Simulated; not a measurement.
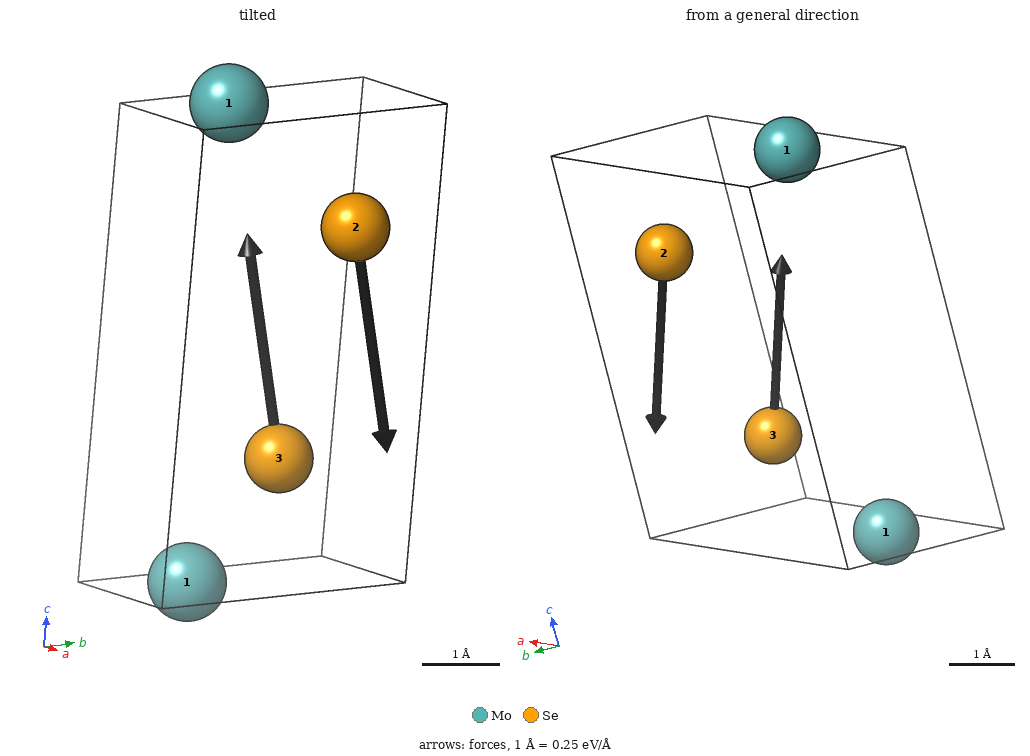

Crystal structure, spheres-only style, seen slightly off an axis and from a general direction. The lines enclose the cell (the run's own, in a reduced setting); boundary atoms appear with their images. The arrows are the computed forces on the atoms.

System: MoSe2. The numbers come from DFT PBE, spin-orbit coupling, plane waves, PAW, using a cutoff energy of 420 eV, k-points about 0.38 Å⁻¹ apart, Gaussian smearing of 0.05 eV, no moments seeded, so the run stays non-magnetic, spinor wavefunctions.

### Is this an equilibrium geometry?

No. The atoms still feel forces of up to about 0.65 eV/Å, far above a usual threshold of 0.01 to 0.03 eV/Å.

### Where does the largest force act?

Se2 and Se3, about 0.65 eV/Å.

The model was built from a structure based on an entry of the Crystallography Open Database. Earlier steps of the study, as a rule a relaxation of our own, may have changed the cell and positions, so they can lie some per cent off the listed ones. The program was used for an electronic-structure calculation on it.

Run time: the PBE single point with spin-orbit coupling behind this (3 atoms in its input) needed 3.1 min of wall time on 4 threads of AMD EPYC (Zen 3), with a peak memory of 0.91 GiB. The host was shared, and the program was a development build.
